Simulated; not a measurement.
# What a change does: single-point calculation on Ni$_{3}$Ge

System: Ni$_{3}$Ge (P4mm, 4 atoms in the cell).
Method of the first run: DFT PBEsol, scalar-relativistic, plane waves, PAW, no spin polarisation.

The structure derives from a Materials Project entry. Text and figures count atoms from 1; the logs count them from 0 in places.

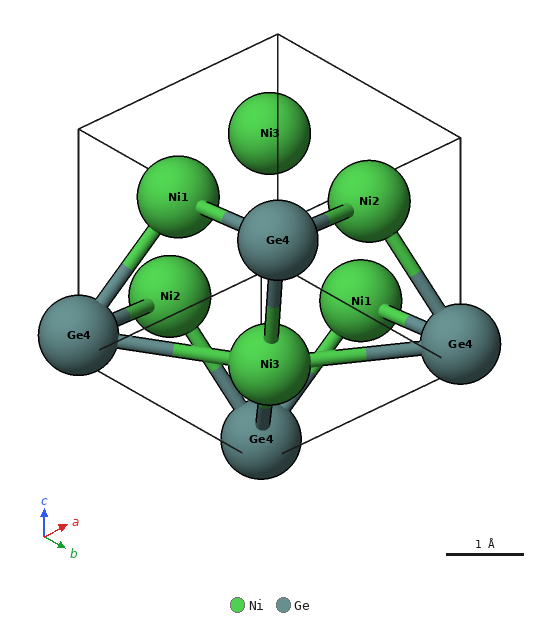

Fig. 1: The structure as given in the input (ball-and-stick view of the cell of the calculation, seen at an oblique angle; atoms are numbered from 1 in the order of the input).

Input file, the first run:
```yaml
crystal:
  lattice:
    - [3.5249142772, 0.0, 0.0]
    - [0.0, 3.5249142772, 0.0]
    - [0.0, 0.0, 3.5249142772]
  atoms:
    - { symbol: Ni, position: [0.5, 0.0, 0.5] }
    - { symbol: Ni, position: [0.0, 0.5, 0.5] }
    - { symbol: Ni, position: [0.5, 0.5, 0.0] }
    - { symbol: Ge, position: [0.0, 0.0, 0.1063855659] }
basis:
  ecutwfc: 420
kpoints:
  mp_grid: { grid: [14, 14, 14] }
hamiltonian:
  xc: pbesol
scf:
  occupations: { method: gaussian, width: 0.15 }
output:
  forces: true
  stress: true
  eigenvalues: true
```

Command:
```bash
dft run input.yaml --threads 1 --pin off --max-ram 2560MiB --backend cpu --events-out ev --progress --plain --runs-dir out
```

Hardware: 1 thread of Oxide Virtual Turin-like (Zen 5), 32 GiB of memory available, shared host.

Output, shortened to warnings, some set-up lines, iterations and results (the first run):
```
Basis set: ecut = 420 eV, 847 PW (Γ), exchange–correlation on 48×48×48 points (8 copies of the dense FFT grid, shifted against one another)
Symmetry: 8 space group operations
k-points: 288 of 2744 (time reversal used)
Initial density: superposition of atomic densities (neutral atoms: chi_scale 0, normalization atom), corrected by the library's trained network
[...]
SCF iter   1: F=—  HF=-21669.279347 eV  |F-HF|=—  |Δ(HF+E_count)|=         —  Δρ=2.12e-2  dr2=1.03e-1  ethr=1.77e-3  ⟨swp⟩=5.3  Hψ=37668  notcnv=0  defer=9
SCF iter   2: F=—  HF=-21669.260734 eV  |F-HF|=—  |Δ(HF+E_count)|=   1.86e-2  Δρ=5.27e-3  dr2=6.73e-3  ethr=1.52e-4  ⟨swp⟩=2.8  Hψ=23882  notcnv=0  defer=344
SCF iter   3: F=—  HF=-21669.259500 eV  |F-HF|=—  |Δ(HF+E_count)|=   1.23e-3  Δρ=1.55e-3  dr2=6.69e-4  ethr=9.89e-6  ⟨swp⟩=1.3  Hψ=12105  notcnv=0  defer=347
SCF iter   4: F=—  HF=-21669.259304 eV  |F-HF|=—  |Δ(HF+E_count)|=   1.96e-4  Δρ=2.87e-4  dr2=2.98e-5  ethr=9.83e-7  ⟨swp⟩=2.1  Hψ=17303  notcnv=0  defer=347
SCF iter   5: F=—  HF=-21669.259291 eV  |F-HF|=—  |Δ(HF+E_count)|=   1.35e-5  Δρ=2.15e-4  dr2=2.14e-5  ethr=4.38e-8  ⟨swp⟩=2.0  Hψ=18091  notcnv=0  defer=347
SCF iter   6: F=—  HF=-21669.259286 eV  |F-HF|=—  |Δ(HF+E_count)|=   4.35e-6  Δρ=5.03e-5  dr2=1.88e-6  ethr=3.15e-8  ⟨swp⟩=2.0  Hψ=14629  notcnv=0  defer=347
SCF iter   7: F=—  HF=-21669.259286 eV  |F-HF|=—  |Δ(HF+E_count)|=   2.45e-7  Δρ=1.64e-5  dr2=2.14e-7  ethr=2.76e-9  ⟨swp⟩=2.1  Hψ=15967  notcnv=0  defer=347
SCF iter   8: F=-21669.259286 eV  HF=-21669.259286 eV  |F-HF|=3.41e-9  |Δ(HF+E_count)|=   8.29e-8  Δρ=4.54e-6  dr2=7.12e-9  ethr=1.47e-10  ⟨swp⟩=7.5  Hψ=49260  notcnv=0
SCF 1 converged in 8 iterations: F = -21669.259286 eV  dr2 = 7.12e-9
SCF converged after 8 iterations
Free energy (F): -21669.259286 eV
Harris-Foulkes:  -21669.259286 eV  (|F-HF|=3.41e-9)
Internal energy: -21669.241009 eV  (E = F + TS)
E sigma→0 (E₀):  -21669.250148 eV
Entropy (-TS):   -0.018277 eV (-4.569 meV/atom)
Fermi energy:    18.639817 eV
--- Per-component energies (eV) ---
  E_band       = -836.489908
  E_kinetic    = 972.150835
  E_local      = -12284.378922  (includes V_loc(G=0)·N_el)
  E_nonlocal   = 2338.265285
  E_hartree    = 5216.849354
  E_xc         = -332.544415
  E_vxc        = -398.273177  (∫ρ·V_xc dr)
  E_paw        = -6771.859713  (= ΣΔE_a)
  E_vpaw       = -1897.947489  (= ΣTr[D̂ρ^β])
  E_aug_tail   = 0.001942  (compensation charges beyond the density's cutoff)
  E_ewald      = -10809.235178
  E_core_change = 1.509803  (= ΣΔE_core)
  E_smearing   = -0.018277  (= −TS)
  E_closure    = 0.000000  (closes the sum)
  Σ components = -21669.259286   (vs F -21669.259286, Δ=0.00e0)
--- Forces (eV/Å), atoms counted from 1 ---
  atom   1  Ni     0.00000000     0.00000000     1.70310063
  atom   2  Ni    -0.00000000     0.00000000     1.70310063
  atom   3  Ni     0.00000000     0.00000000    -0.23150364
  atom   4  Ge    -0.00000000     0.00000000    -3.17468093
  max |Σ_I F_I| component: 1.67e-5 eV/Å
--- Stress (GPa, compression-positive) ---
        8.044704       0.000000      -0.000000
        0.000000       8.044704       0.000000
        0.000000       0.000000       8.851807
  P = ⅓ Tr σ = 8.3137 GPa (83.137 kbar)
```

For the second run the input was changed thus:
```diff
-    - { symbol: Ge, position: [0.0, 0.0, 0.1063855659] }
+    - { symbol: Ge, position: [0.0, 0.0, -0.0709237106] }
```

What does this change do to the results?

With the same functional and potentials, the second run lies 78.6 meV per atom lower. The pressure goes from 8.31 to 3.66 GPa. The largest force goes from 3.175 to 1.902 eV/Å. The number of SCF iterations is the same. On the same kind of shared host the second run took about 1.4 times as long.

Output, shortened to warnings, some set-up lines, iterations and results (the second run):
```
Basis set: ecut = 420 eV, 847 PW (Γ), exchange–correlation on 48×48×48 points (8 copies of the dense FFT grid, shifted against one another)
Symmetry: 8 space group operations
k-points: 288 of 2744 (time reversal used)
Initial density: superposition of atomic densities (neutral atoms: chi_scale 0, normalization atom), corrected by the library's trained network
[...]
SCF iter   1: F=—  HF=-21669.592827 eV  |F-HF|=—  |Δ(HF+E_count)|=         —  Δρ=2.07e-2  dr2=9.80e-2  ethr=1.77e-3  ⟨swp⟩=5.3  Hψ=37543  notcnv=0  defer=18
SCF iter   2: F=—  HF=-21669.575065 eV  |F-HF|=—  |Δ(HF+E_count)|=   1.78e-2  Δρ=5.07e-3  dr2=6.26e-3  ethr=1.44e-4  ⟨swp⟩=2.6  Hψ=23246  notcnv=0  defer=279
SCF iter   3: F=—  HF=-21669.573871 eV  |F-HF|=—  |Δ(HF+E_count)|=   1.19e-3  Δρ=1.50e-3  dr2=6.61e-4  ethr=9.21e-6  ⟨swp⟩=1.4  Hψ=12568  notcnv=0  defer=283
SCF iter   4: F=—  HF=-21669.573667 eV  |F-HF|=—  |Δ(HF+E_count)|=   2.04e-4  Δρ=3.17e-4  dr2=4.36e-5  ethr=9.72e-7  ⟨swp⟩=2.0  Hψ=17396  notcnv=0  defer=283
SCF iter   5: F=—  HF=-21669.573651 eV  |F-HF|=—  |Δ(HF+E_count)|=   1.59e-5  Δρ=2.41e-4  dr2=3.15e-5  ethr=6.41e-8  ⟨swp⟩=2.3  Hψ=16466  notcnv=0  defer=283
SCF iter   6: F=—  HF=-21669.573643 eV  |F-HF|=—  |Δ(HF+E_count)|=   7.35e-6  Δρ=5.64e-5  dr2=2.29e-6  ethr=4.63e-8  ⟨swp⟩=2.0  Hψ=14813  notcnv=0  defer=283
SCF iter   7: F=—  HF=-21669.573643 eV  |F-HF|=—  |Δ(HF+E_count)|=   2.07e-7  Δρ=1.49e-5  dr2=1.48e-7  ethr=3.37e-9  ⟨swp⟩=2.0  Hψ=15554  notcnv=0  defer=283
SCF iter   8: F=-21669.573643 eV  HF=-21669.573643 eV  |F-HF|=1.80e-9  |Δ(HF+E_count)|=   5.64e-8  Δρ=4.41e-6  dr2=5.20e-9  ethr=1.47e-10  ⟨swp⟩=7.5  Hψ=49347  notcnv=0
SCF 1 converged in 8 iterations: F = -21669.573643 eV  dr2 = 5.20e-9
SCF converged after 8 iterations
Free energy (F): -21669.573643 eV
Harris-Foulkes:  -21669.573643 eV  (|F-HF|=1.80e-9)
Internal energy: -21669.553646 eV  (E = F + TS)
E sigma→0 (E₀):  -21669.563644 eV
Entropy (-TS):   -0.019997 eV (-4.999 meV/atom)
Fermi energy:    18.663148 eV
--- Per-component energies (eV) ---
  E_band       = -834.214937
  E_kinetic    = 970.649455
  E_local      = -12206.430392  (includes V_loc(G=0)·N_el)
  E_nonlocal   = 2337.523281
  E_hartree    = 5179.540361
  E_xc         = -332.099702
  E_vxc        = -397.707405  (∫ρ·V_xc dr)
  E_paw        = -6771.503974  (= ΣΔE_a)
  E_vpaw       = -1897.326985  (= ΣTr[D̂ρ^β])
  E_aug_tail   = 0.001878  (compensation charges beyond the density's cutoff)
  E_ewald      = -10848.744355
  E_core_change = 1.509803  (= ΣΔE_core)
  E_smearing   = -0.019997  (= −TS)
  E_closure    = -0.000000  (closes the sum)
  Σ components = -21669.573643   (vs F -21669.573643, Δ=0.00e0)
--- Forces (eV/Å), atoms counted from 1 ---
  atom   1  Ni    -0.00000000     0.00000000    -1.04086771
  atom   2  Ni     0.00000000     0.00000000    -1.04086771
  atom   3  Ni    -0.00000000     0.00000000     0.17966834
  atom   4  Ge     0.00000000     0.00000000     1.90205515
  max |Σ_I F_I| component: 1.19e-5 eV/Å
--- Stress (GPa, compression-positive) ---
        3.399949       0.000000      -0.000000
        0.000000       3.399949       0.000000
       -0.000000       0.000000       4.182142
  P = ⅓ Tr σ = 3.6607 GPa (36.607 kbar)
```

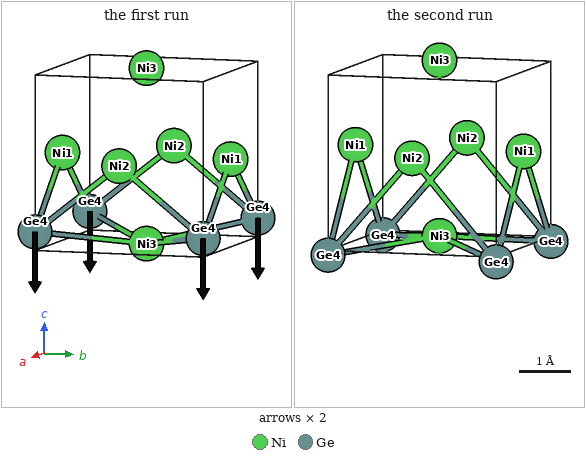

Fig. 2: The two input geometries at one scale (ball-and-stick view of the cell of the calculation, seen slightly off an axis). The black arrows on the first give the shifts of the atoms relative to the cell, magnified 2 times. The atom that moves furthest is Ge4 (0.63 Å). Ni stays in place. The cell stays as it was. Among the contacts that change: Ni1–Ge4 2.770 → 2.322 Å, Ni3–Ge4 2.521 → 2.505 Å.

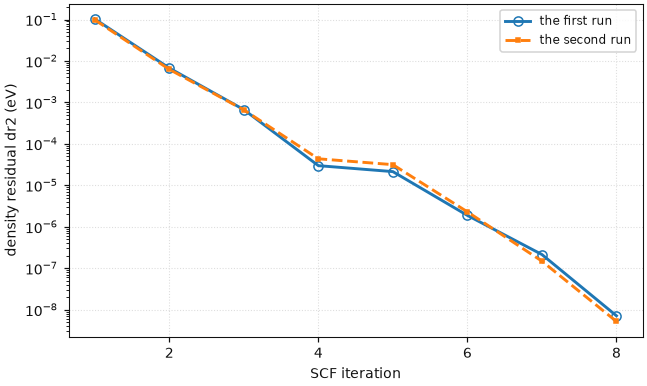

Fig. 3: Convergence of the two runs: density residual dr2 against the SCF iteration. The first run takes 8 iterations in all, and the second run takes 8.

The two runs side by side:

```csv
quantity,the first run,the second run
outcome,converged,converged
free energy per atom (eV),−5417.3148,−5417.3934
"energy per atom, smearing taken to zero (eV)",−5417.3125,−5417.3909
gap on the mesh (eV),0.00,0.00
pressure (GPa),8.31,3.66
largest force (eV/Å),3.175,1.902
SCF iterations,8,8
irreducible k-points,288,288
plane waves at Γ,847,847
wall time (shared host),32 s,46 s
```

For both runs: The run has no spin polarisation, so a magnetic state may lie lower. For the first run: The cell is under a pressure of 8.3 GPa at this level, so it is not at its volume of zero pressure.
